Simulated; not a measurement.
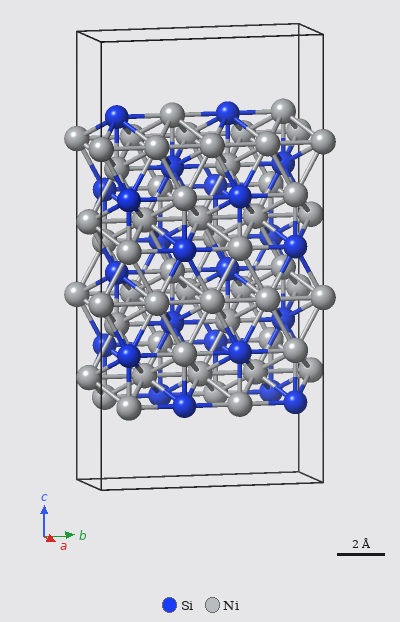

*The structure as given in the input (ball-and-stick view of the 1 × 2 repeat of the cell, with the vacuum cut short, seen slightly off an axis). An atom can appear more than once, as a periodic image.*

## Run report: Ni2Si, single-point calculation (part 1 of 2)

The run: single-point calculation of Ni2Si (slab, 24 atoms in the cell). Method and program: DFT PBEsol, scalar-relativistic, plane waves, PAW, no spin polarisation.

The structure derives from an entry of the Crystallography Open Database. It belongs to a series of runs on one base structure; here: (1 0 0) slab cut from the bulk. Figures and captions count atoms from 1; the log counts them from 0 in places.

### Input
```yaml
crystal:
  lattice:
    - [3.8684636528, 0.0, 0.0]
    - [0.0, 4.9169852583, 0.0]
    - [0.0, 0.0, 27.2840219222]
  atoms:
    - { symbol: Si, position: [0.0, 0.75, 0.2748861594] }
    - { symbol: Ni, position: [0.0, 0.25, 0.2748861594] }
    - { symbol: Ni, position: [0.5, 0.0, 0.3158159486] }
    - { symbol: Ni, position: [0.5, 0.5, 0.3158159486] }
    - { symbol: Si, position: [0.0, 0.25, 0.3567457378] }
    - { symbol: Ni, position: [0.0, 0.75, 0.3567457378] }
    - { symbol: Si, position: [0.5, 0.75, 0.397675527] }
    - { symbol: Ni, position: [0.5, 0.25, 0.397675527] }
    - { symbol: Ni, position: [0.0, 0.0, 0.4386053162] }
    - { symbol: Ni, position: [0.0, 0.5, 0.4386053162] }
    - { symbol: Si, position: [0.5, 0.25, 0.4795351054] }
    - { symbol: Ni, position: [0.5, 0.75, 0.4795351054] }
    - { symbol: Si, position: [0.0, 0.75, 0.5204648946] }
    - { symbol: Ni, position: [0.0, 0.25, 0.5204648946] }
    - { symbol: Ni, position: [0.5, 0.0, 0.5613946838] }
    - { symbol: Ni, position: [0.5, 0.5, 0.5613946838] }
    - { symbol: Si, position: [0.0, 0.25, 0.602324473] }
    - { symbol: Ni, position: [0.0, 0.75, 0.602324473] }
    - { symbol: Si, position: [0.5, 0.75, 0.6432542622] }
    - { symbol: Ni, position: [0.5, 0.25, 0.6432542622] }
    - { symbol: Ni, position: [0.0, 0.0, 0.6841840514] }
    - { symbol: Ni, position: [0.0, 0.5, 0.6841840514] }
    - { symbol: Si, position: [0.5, 0.25, 0.7251138406] }
    - { symbol: Ni, position: [0.5, 0.75, 0.7251138406] }
basis:
  ecutwfc: 420
kpoints:
  mp_grid: { grid: [9, 7, 1] }
hamiltonian:
  xc: pbesol
scf:
  occupations: { method: gaussian, width: 0.1 }
output:
  forces: true
  stress: true
  eigenvalues: true
efield:
  axis: 3
  dipole_correction: true
  ramp_width: 0.04
```

Run as:
```bash
dft run input.yaml --threads 4 --pin off --max-ram 10240MiB --backend cpu --events-out ev --progress --plain --runs-dir out
```

### The program's output
```
Engine: dft, x86_64-unknown-linux-gnu
Pseudopotentials: kind: paw
Pseudopotential: Si, paw, valence charge 4, recommended cutoff 420 eV (normal), Si.paw
Pseudopotential: Ni, paw, valence charge 18, recommended cutoff 420 eV (normal), Ni.paw
Functional definition: PBEsol
  exchange = pbesol_x
  correlation = pbesol_c
Crystal: 24 atoms, lattice volume = 518.974 Å³
Basis set: ecut = 420 eV, 10219 PW (Γ), exchange–correlation on 54×72×384 points (8 copies of the dense FFT grid, shifted against one another)
Bands: 192, of which v1, the nominal top of the filled ones, is band 160 counted from 1 (159 counted from 0)
Symmetry: 4 space group operations
k-points: 20 of 63
Non-local potential: Si, projectors of the file, l = 0: 2, l = 1: 2, l = 2: 2
Non-local potential: Ni, projectors of the file, l = 0: 3, l = 1: 2, l = 2: 3, l = 3: 1
PAW form: soft (Blöchl's): semilocal exchange-correlation on the pseudo side does not see the compensation charge
PAW frozen core: Si, regenerated for the run's functional, and the local potential with it (the file was generated under x = pbe(κ = 0.804, μ = 0.2195149727645171), c = pbe(β = 0.06672455060314922))
PAW frozen core: Ni, regenerated for the run's functional, and the local potential with it (the file was generated under x = pbe(κ = 0.804, μ = 0.2195149727645171), c = pbe(β = 0.06672455060314922))
PAW one-centre angular grid: Si, 110 points (default); XC on 64 Gauss nodes
PAW one-centre angular grid: Ni, 590 points (default); XC on 64 Gauss nodes
Initial density: superposition of atomic densities (neutral atoms: chi_scale 0, normalization atom), corrected by the library's trained network
Initial wavefunctions: pseudopotential atomic-orbital guess
Functional: x = pbesol(κ = 0.804, μ = 0.12345679012345678), c = pbesol(β = 0.046)
SCF iter   1: F=—  HF=-97859.891121 eV  |F-HF|=—  |Δ(HF+E_count)|=         —  Δρ=1.77e-2  dr2=1.63e0  ethr=1.77e-3  p=0.000 e·Å  D=4.16e-13 V/Å  ΔV_dip=-0.00 eV  dr2_dipole=1.13e-9  V_vac-E_F(+/−)=4.77/4.77 eV  ⟨swp⟩=8.4  Hψ=18807  notcnv=0  defer=142
efield: sawtooth ramp at fractional position 0.9800 (placed from the atoms, in the widest stretch of the axis that holds none; the zero of the levels goes with the place), width 0.0400; the density the first Hamiltonian is built on has a dipole p = 0.000 e·Å; the dipole correction subtracts the counter field D = 4.16e-13 V/Å, which shifts the + side's vacuum level by -0.00 eV against the − side's; the planar-averaged density in the ramp window peaks in size at 7.2e-6 e/Å³
preconditioner: auto → LDOS  [metal: Δε(μ)=0.007 eV  Ē_g=6.681 eV  σ=0.100 eV  W_gap=0.04  n_scr=144 (ndim 8)  ℏωp=22.6 eV  f_vac=0.454  D(μ)=16.99/eV (n_scr^D=128)  β→1.0]
SCF iter   2: F=—  HF=-97860.127636 eV  |F-HF|=—  |Δ(HF+E_count)|=   2.37e-1  Δρ=2.72e-2  dr2=2.11e0  ethr=5.10e-4  p=0.000 e·Å  D=1.79e-5 V/Å  ΔV_dip=-0.00 eV  dr2_dipole=6.47e-7  V_vac-E_F(+/−)=4.87/4.87 eV  ⟨swp⟩=3.2  Hψ=8345  notcnv=0  defer=444
SCF iter   3: F=—  HF=-97859.802844 eV  |F-HF|=—  |Δ(HF+E_count)|=   3.25e-1  Δρ=9.62e-3  dr2=2.82e-1  ethr=5.10e-4  p=0.000 e·Å  D=1.79e-5 V/Å  ΔV_dip=-0.00 eV  dr2_dipole=3.25e-7  V_vac-E_F(+/−)=4.84/4.84 eV  ⟨swp⟩=2.0  Hψ=5176  notcnv=0  defer=444
SCF iter   4: F=—  HF=-97859.757559 eV  |F-HF|=—  |Δ(HF+E_count)|=   4.53e-2  Δρ=1.09e-3  dr2=4.90e-3  ethr=8.80e-5  p=-0.000 e·Å  D=-4.00e-7 V/Å  ΔV_dip=0.00 eV  dr2_dipole=1.70e-6  V_vac-E_F(+/−)=4.85/4.85 eV  ⟨swp⟩=2.7  Hψ=7074  notcnv=0  defer=444
SCF iter   5: F=—  HF=-97859.757690 eV  |F-HF|=—  |Δ(HF+E_count)|=   1.31e-4  Δρ=8.26e-4  dr2=2.78e-3  ethr=1.53e-6  p=0.000 e·Å  D=4.61e-6 V/Å  ΔV_dip=-0.00 eV  dr2_dipole=4.37e-7  V_vac-E_F(+/−)=4.86/4.86 eV  ⟨swp⟩=2.5  Hψ=8195  notcnv=0  defer=444
SCF iter   6: F=—  HF=-97859.757839 eV  |F-HF|=—  |Δ(HF+E_count)|=   1.49e-4  Δρ=3.58e-4  dr2=7.09e-4  ethr=8.68e-7  p=0.000 e·Å  D=3.78e-6 V/Å  ΔV_dip=-0.00 eV  dr2_dipole=1.48e-8  V_vac-E_F(+/−)=4.87/4.87 eV  ⟨swp⟩=2.1  Hψ=4357  notcnv=0  defer=444
SCF iter   7: F=—  HF=-97859.757928 eV  |F-HF|=—  |Δ(HF+E_count)|=   8.93e-5  Δρ=1.81e-4  dr2=1.32e-4  ethr=2.21e-7  p=0.000 e·Å  D=1.77e-6 V/Å  ΔV_dip=-0.00 eV  dr2_dipole=6.37e-8  V_vac-E_F(+/−)=4.87/4.87 eV  ⟨swp⟩=1.9  Hψ=4726  notcnv=0  defer=444
SCF iter   8: F=—  HF=-97859.757907 eV  |F-HF|=—  |Δ(HF+E_count)|=   2.06e-5  Δρ=3.86e-5  dr2=6.28e-6  ethr=4.13e-8  p=0.000 e·Å  D=7.35e-7 V/Å  ΔV_dip=-0.00 eV  dr2_dipole=2.54e-9  V_vac-E_F(+/−)=4.88/4.88 eV  ⟨swp⟩=2.0  Hψ=4962  notcnv=0  defer=444
SCF iter   9: F=—  HF=-97859.757852 eV  |F-HF|=—  |Δ(HF+E_count)|=   5.55e-5  Δρ=2.09e-5  dr2=1.45e-6  ethr=1.96e-9  p=0.000 e·Å  D=5.38e-7 V/Å  ΔV_dip=-0.00 eV  dr2_dipole=7.84e-9  V_vac-E_F(+/−)=4.88/4.88 eV  ⟨swp⟩=2.8  Hψ=6974  notcnv=0  defer=444
SCF iter  10: F=—  HF=-97859.757855 eV  |F-HF|=—  |Δ(HF+E_count)|=   3.06e-6  Δρ=8.68e-6  dr2=2.59e-7  ethr=4.54e-10  p=0.000 e·Å  D=1.75e-7 V/Å  ΔV_dip=-0.00 eV  dr2_dipole=3.89e-9  V_vac-E_F(+/−)=4.88/4.88 eV  ⟨swp⟩=2.4  Hψ=5141  notcnv=0  defer=444
SCF iter  11: F=-97859.757856 eV  HF=-97859.757856 eV  |F-HF|=1.45e-7  |Δ(HF+E_count)|=   8.63e-7  Δρ=2.39e-6  dr2=3.35e-8  ethr=3.13e-11  p=0.000 e·Å  D=1.79e-7 V/Å  ΔV_dip=-0.00 eV  dr2_dipole=5.98e-10  V_vac-E_F(+/−)=4.88/4.88 eV  ⟨swp⟩=16.0  Hψ=22709  notcnv=0
SCF 1 converged in 11 iterations: F = -97859.757856 eV  dr2 = 3.35e-8
  greatest PAW one-centre occupation: 1.001 electrons in one spin orbital (limit 2), on the Ni atom at site 23 (counted from 0), in its partial waves of l = 1
```

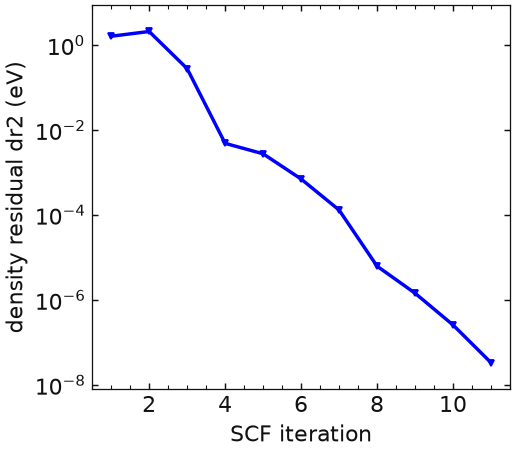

*Convergence of the self-consistent field: density residual dr2 against the SCF iteration.*

The residual falls almost steadily, with no more than small rises.

```
SCF converged after 11 iterations
Free energy (F): -97859.757856 eV
Harris-Foulkes:  -97859.757856 eV  (|F-HF|=1.45e-7)
Internal energy: -97859.673444 eV  (E = F + TS)
E sigma→0 (E₀):  -97859.715650 eV
Entropy (-TS):   -0.084412 eV (-3.517 meV/atom)
Fermi energy:    6.180249 eV
Dipole field:    D = 0.000021 V/Å  (p = 0.000059 e·Å, saw-weighted, corrected)
Work function:   Φ+ = 4.8769 eV   Φ− = 4.8774 eV
Levels:          The Fermi level and band energies are counted from a zero that moves with the ramp; work functions are not
--- Per-component energies (eV) ---
  E_band       = -8032.289020
  E_kinetic    = 4905.234801
  E_local      = -642990.727559  (includes V_loc(G=0)·N_el)
  E_nonlocal   = 10412.638822
  E_hartree    = 315122.588636
  E_xc         = -1806.041721
  E_vxc        = -2146.426153  (∫ρ·V_xc dr)
  E_paw        = -29543.130103  (= ΣΔE_a)
  E_vpaw       = -8458.262222  (= ΣTr[D̂ρ^β])
  E_aug_tail   = 0.007538  (compensation charges beyond the density's cutoff)
  E_efield     = 0.000000  (sawtooth field / dipole correction)
  E_vefield    = 0.000000  (∫n·V_field dr)
  E_ewald      = 246036.347034
  E_core_change = 3.409107  (= ΣΔE_core)
  E_smearing   = -0.084412  (= −TS)
  E_closure    = 0.000000  (closes the sum)
  Σ components = -97859.757856   (vs F -97859.757856, Δ=0.00e0)
--- Forces (eV/Å), atoms counted from 1 ---
  atom   1  Si    -0.00000000     0.00000000     0.26352653
  atom   2  Ni    -0.00000000     0.00000000     0.50005175
  atom   3  Ni     0.00000000    -0.14683301    -0.20498650
  atom   4  Ni     0.00000000     0.14683301    -0.20498650
  atom   5  Si     0.00000000    -0.00000000    -0.63156280
  atom   6  Ni    -0.00000000     0.00000000     0.35253020
  atom   7  Si    -0.00000000     0.00000000    -0.23756036
  atom   8  Ni     0.00000000     0.00000000     0.11998792
  atom   9  Ni     0.00000000    -0.00280105     0.06405846
  atom  10  Ni    -0.00000000     0.00280105     0.06405846
  atom  11  Si     0.00000000    -0.00000000    -0.05486639
  atom  12  Ni     0.00000000     0.00000000    -0.02115331
  atom  13  Si    -0.00000000     0.00000000     0.05486795
  atom  14  Ni     0.00000000     0.00000000     0.02115360
  atom  15  Ni    -0.00000000     0.00279942    -0.06405797
  atom  16  Ni     0.00000000    -0.00279942    -0.06405797
  atom  17  Si    -0.00000000    -0.00000000     0.23755809
  atom  18  Ni     0.00000000     0.00000000    -0.11998710
  atom  19  Si    -0.00000000     0.00000000     0.63156361
  atom  20  Ni    -0.00000000     0.00000000    -0.35252384
  atom  21  Ni     0.00000000     0.14683487     0.20498542
  atom  22  Ni     0.00000000    -0.14683487     0.20498542
  atom  23  Si    -0.00000000     0.00000000    -0.26352933
  atom  24  Ni    -0.00000000     0.00000000    -0.50006900
  max |Σ_I F_I| component: 1.37e-5 eV/Å
--- Stress (GPa, compression-positive) ---
       -3.796404       0.000000       0.000000
        0.000000      -4.032607      -0.000000
        0.000000      -0.000000      -0.853155
  P = ⅓ Tr σ = -2.8941 GPa (-28.941 kbar)
--- Band table (eV; the first three rows and the last of 20) ---
  k-point 0: bands = ["-97.1184", "-97.1179", "-97.0683", "-97.0683", "-97.0502", "-97.0502", "-96.8593", "-96.8590", "-96.8459", "-96.8459", "-96.6959", "-96.6959", "-96.6823", "-96.6823", "-96.3460", "-96.3460", "-57.7427", "-57.7404", "-57.7234", "-57.7197", "-57.7072", "-57.7072", "-57.7017", "-57.7015", "-57.6543", "-57.6542", "-57.6450", "-57.6448", "-57.6071", "-57.5997", "-57.5588", "-57.5587", "-57.5079", "-57.5078", "-57.5033", "-57.4993", "-57.4007", "-57.3982", "-57.3941", "-57.3929",
      "-57.3888", "-57.3882", "-57.3881", "-57.3857", "-57.3669", "-57.3667", "-57.3303", "-57.3303", "-57.3136", "-57.3136", "-57.3016", "-57.3016", "-57.2004", "-57.2004", "-57.1474", "-57.1474", "-57.1376", "-57.1376", "-57.0900", "-57.0900", "-56.8821", "-56.8821", "-56.7380", "-56.7380", "-6.4556", "-5.8450", "-4.9585", "-3.4790", "-2.7398", "-2.1448", "-1.8448", "-1.8246", "-0.3828", "-0.2980", "0.1530", "0.5845", "0.7765", "1.0620", "1.0960", "1.1862",
      "1.2496", "1.4035", "1.6053", "1.6893", "1.8737", "1.9833", "2.0123", "2.2087", "2.2664", "2.2757", "2.3144", "2.3682", "2.3813", "2.4466", "2.4580", "2.5627", "2.7538", "2.7699", "2.7925", "2.7941", "2.8070", "2.8982", "2.9139", "2.9347", "3.0778", "3.2045", "3.2320", "3.4213", "3.6276", "3.7934", "3.8624", "3.8887", "3.9035", "3.9705", "3.9759", "3.9799", "4.0469", "4.1130", "4.1194", "4.1695",
      "4.1898", "4.2082", "4.2961", "4.3342", "4.3473", "4.3674", "4.6254", "4.6301", "4.6305", "4.6403", "4.6706", "4.7354", "4.7466", "4.7480", "4.7618", "4.8954", "4.8964", "4.9028", "4.9069", "4.9869", "4.9885", "5.0262", "5.1000", "5.1452", "5.2477", "5.2630", "5.2858", "5.3409", "5.4302", "5.4509", "5.4518", "5.4812", "5.5102", "5.5162", "5.5616", "5.7776", "5.7799", "5.9422", "5.9832", "6.2203",
      "6.3946", "6.5874", "6.5924", "6.8411", "7.6781", "7.7281", "8.0400", "8.3401", "8.4023", "8.8237", "8.9812", "9.1527", "9.2333", "9.2760", "9.3846", "9.5139", "9.6314", "9.9994", "10.0610", "10.1436", "10.2306", "10.4936", "10.5299", "11.1700", "11.1965", "11.3268", "11.5699", "11.6606", "12.2839", "12.3619", "12.5554", "12.5574"]
```

The PBEsol single point behind this (24 atoms in its input) took 42 s of wall time on 4 threads of Intel Xeon 6975P-C (Granite Rapids), with a peak memory of 2.9 GiB. The host was shared, and the program was a development build.
